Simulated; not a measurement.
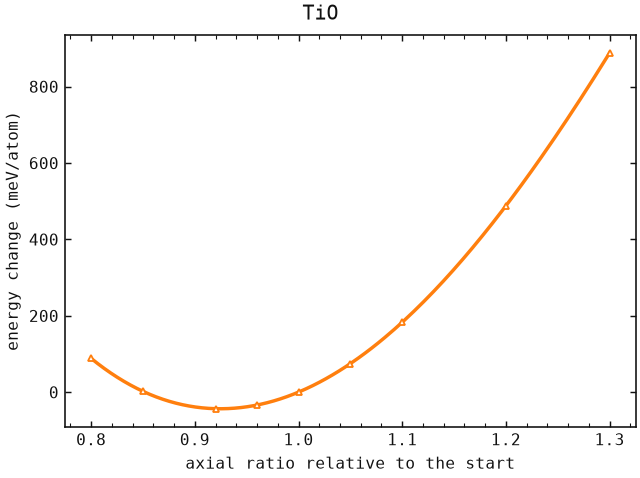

The plot gives the computed energy change against relative axial ratio for TiO, space group P-6m2 (No. 187).

Structure:
```
CELL_PARAMETERS angstrom
3.03100 0.00000 0.00000
-1.51550 2.62492 0.00000
0.00000 0.00000 3.23770
ATOMIC_POSITIONS crystal
Ti 0.66667 0.33333 0.00000
O 0.00000 0.00000 0.50000
```

How it was computed, with an electronic-structure code: deformation of a crystal at fixed volume, lengths along the axis scaled against those across it, fractional coordinates fixed, by plane-wave density functional theory with PAW datasets, free energies less that of the undisturbed cell, pressure positive in compression; scalar-relativistic. Level: r2SCAN, no spin polarisation.

- wave cutoff: 500 eV
- k mesh: 12×12×12
- occupations: Gaussian
- smearing width: 0.03 eV
- k shift: (0, 0, 0) (mesh steps)
- start: as given
- path: axial
- axis direction: (0, 0, 1) (Cartesian unit vector)

From this curve and the settings, what does the calculation give for the pressure and gap on the k mesh at the same points?

The pressure goes from −35.709 GPa at relative axial ratio 0.80 to −33.615 GPa at 1.30, not monotonically, with a low of −39.615 GPa at 1.00. The gap on the k mesh is closed at 6 of the 9 points and is largest, 0.211 eV, at 1.05.

| axial ratio relative to the start | pressure (GPa) | gap on the k mesh (eV) |
| --- | --- | --- |
| 0.80 | −35.709 | 0.000 |
| 0.85 | −37.838 | 0.000 |
| 0.92 | −39.281 | 0.000 |
| 0.96 | −39.571 | 0.000 |
| 1.00 | −39.615 | 0.172 |
| 1.05 | −39.385 | 0.211 |
| 1.10 | −38.857 | 0.073 |
| 1.20 | −36.886 | 0.000 |
| 1.30 | −33.615 | 0.000 |

Limits of the calculation: narrow smearing for a metal; no spin polarisation, a magnetic state may lie lower; reference crystal is not relaxed; the atomic fractions, and in a volume scan the shape, are frozen while scaling, which makes layered, chain and framework solids too stiff.

Run times: 9 of the runs behind this (r2SCAN single point; inputs of 2 atoms) took 9.6 to 16 s of wall time each (median 12 s), on one thread of AMD EPYC (Zen 3). Launch command: `dft run input.yaml --threads 1 --pin off --max-ram 2560MiB --backend cpu --events-out ev --progress --plain --runs-dir out`. The hosts were shared, and the program was a development build.
